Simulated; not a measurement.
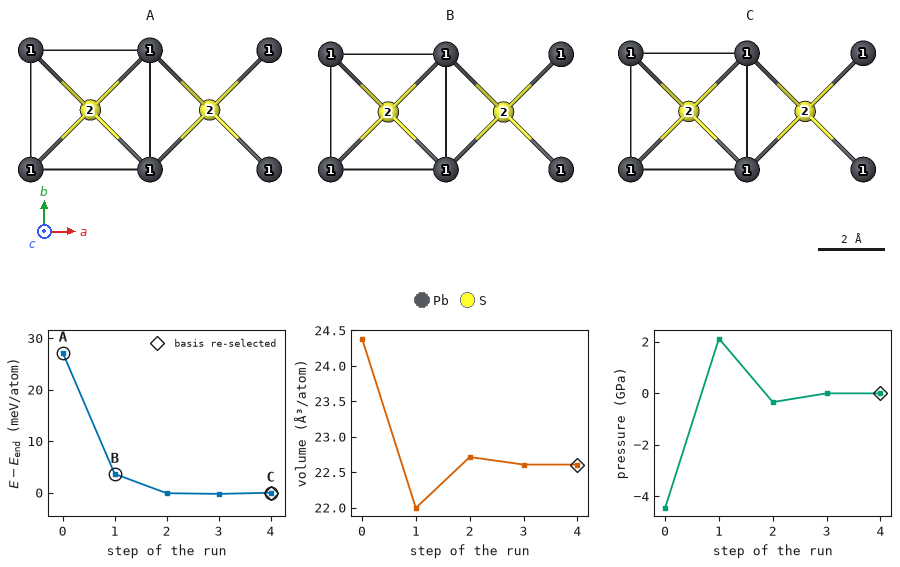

Frames of a relaxation of crystalline PbS (set up in Pm-3m), marked on the history of the run. A ball-and-stick model of the cell of the calculation, repeated 2 × 1 × 1 with one cell outlined, seen along the c axis.

The run lets cell and atoms move.

Level of theory: Kohn-Sham DFT of a periodic cell, HSEsol, built-in PAW.

Input file:
```yaml
crystal:
  lattice:
    - [3.653659, 0.0, 0.0]
    - [0.0, 3.653659, 0.0]
    - [0.0, 0.0, 3.653659]
  atoms:
    - { symbol: Pb, position: [0.0, 0.0, 0.0] }
    - { symbol: S, position: [0.5, 0.5, 0.5] }
hamiltonian:
  xc:
    exchange: hjs_pbesol
    correlation: pbesol
    exx: { coeff: 0.25, omega: 0.207 }
  pseudopotentials: { kind: paw }
kpoints:
  mp_grid: { grid: [4, 4, 4] }
scf:
  occupations: { method: fermi_dirac, width: 0.05 }
output:
  forces: true
  stress: true
  eigenvalues: true
relax:
  f_tol: 0.01
  max_steps: 40
  cell: { stress_tol: 0.05 }
```

Command:
```bash
dft run input.yaml --threads 2 --pin off --max-ram 5632MiB --backend cpu --events-out ev --progress --plain --runs-dir out
```

### Describe the path.

No atom moves by more than 0.005 Å relative to the cell. The volume changes by −7.3 %, with a = b = c 3.654 → 3.563 Å (−2.5 %). Near-neighbour distances that change, for instance: Pb1–S2 3.164 → 3.085 Å. The space group stays Pm-3m (No. 221). The energy falls by 27.2 meV per atom in 3 accepted moves (4 points after the start). All forces vanish by symmetry, so only the cell relaxes. Pressure: −4.45 GPa at the start and −0.01 GPa at the end. The SCF was repeated once at an unchanged geometry on a basis and grid sized afresh for the cell, which shifted the energy by 0.2 meV per atom at most. Energy changes below include the shifts from bases selected anew. From step 0 to 1: volume −9.8 %, energy −23.5 meV per atom. From step 1 to 4: volume +2.8 %, energy −3.7 meV per atom.

```json
{"step": "0", "E − E(0), meV/atom": "0.00", "pressure, GPa": "-4.45", "volume, Å³/atom": "24.387", "note": ""}
{"step": "1", "E − E(0), meV/atom": "-23.55", "pressure, GPa": "2.12", "volume, Å³/atom": "21.996", "note": ""}
{"step": "2", "E − E(0), meV/atom": "-27.29", "pressure, GPa": "-0.34", "volume, Å³/atom": "22.715", "note": ""}
{"step": "3", "E − E(0), meV/atom": "-27.42", "pressure, GPa": "0.00", "volume, Å³/atom": "22.609", "note": ""}
{"step": "4", "E − E(0), meV/atom": "-27.21", "pressure, GPa": "-0.01", "volume, Å³/atom": "22.609", "note": "same geometry, new basis"}
```

Limits of the set-up: the k-point mesh may be coarse for a cell with partly filled bands.

A run of the HSEsol cell relaxation behind this (2 atoms in its input) took 38 s of wall time on 2 threads of Arm Neoverse V1, with a peak memory of 0.71 GiB. The host was shared, so the time is rough. The program was a development build.
